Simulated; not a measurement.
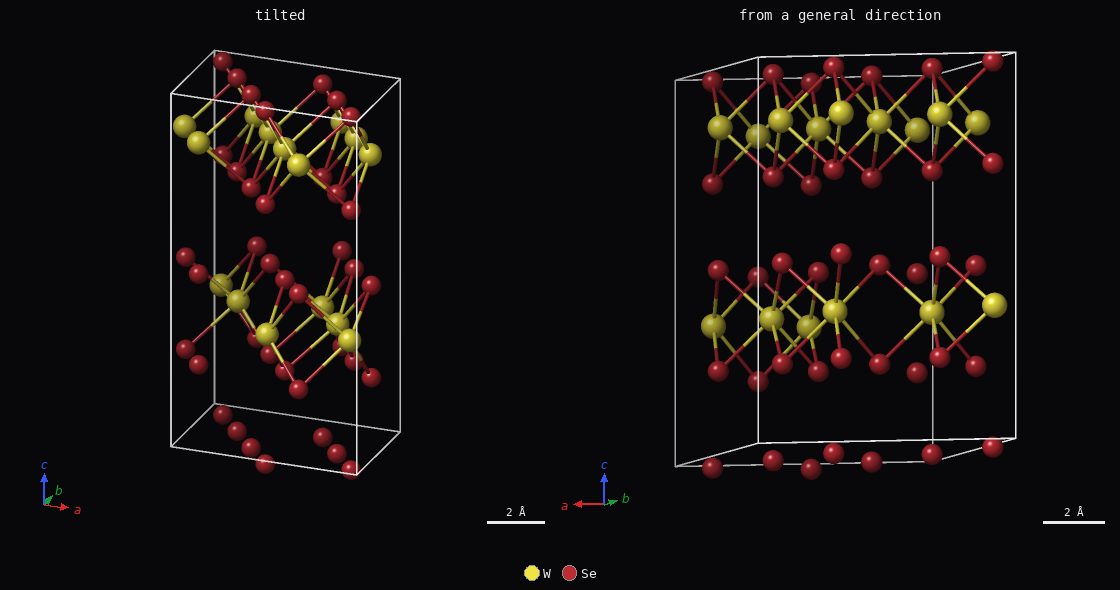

Drawn in the ball-and-stick manner and seen slightly off an axis and from a general direction. The parallelepiped is the supercell. The host is WSe$_{2}$, in a cell of 42 sites, and the cell carries a charge of -2.

What defect is present?

Answer. A tungsten vacancy. Around the empty site lie six Se at about 2.5 Å.

Electronic-structure method: DFT PBE+D3(BJ), scalar-relativistic, plane waves, PAW. Parameters: a basis cut at 420 eV, a 2×2×2 k-point grid, Gaussian smearing of 0.01 eV, collinear spins.

Is a magnetic moment found?

Answer. Yes, a net moment of 0.5 μB per cell in this solution, though bands are partly filled on the k-mesh, so it needn't be a moment of the defect.

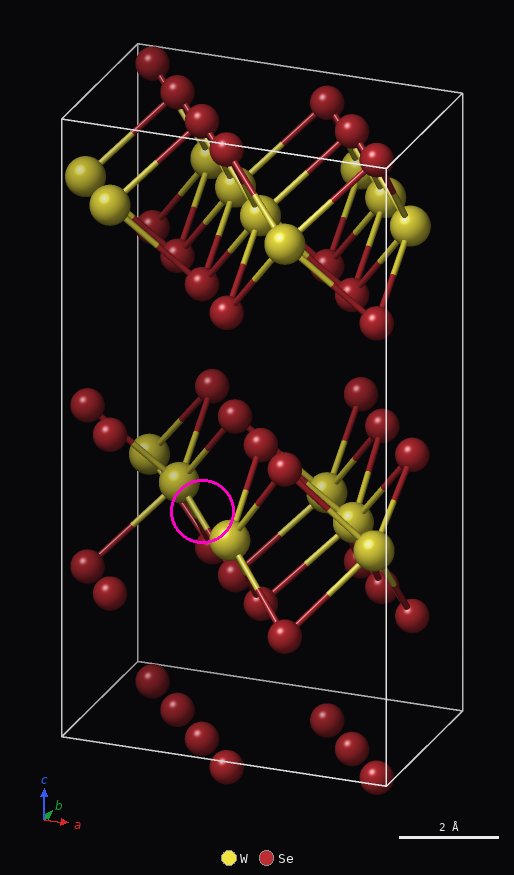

The same cell with a ring at the defect's site.

The atoms were relaxed in the host's cell with the program, DFT PBE+D3(BJ), scalar-relativistic, plane waves, PAW.

Run time: the PBE+D3(BJ) relaxation behind this (41 atoms in its input) took 3.2 min of wall time on 4 threads of Arm Neoverse V1, with a peak memory of 5.7 GiB. The machine was shared with other jobs. The program was a development build.
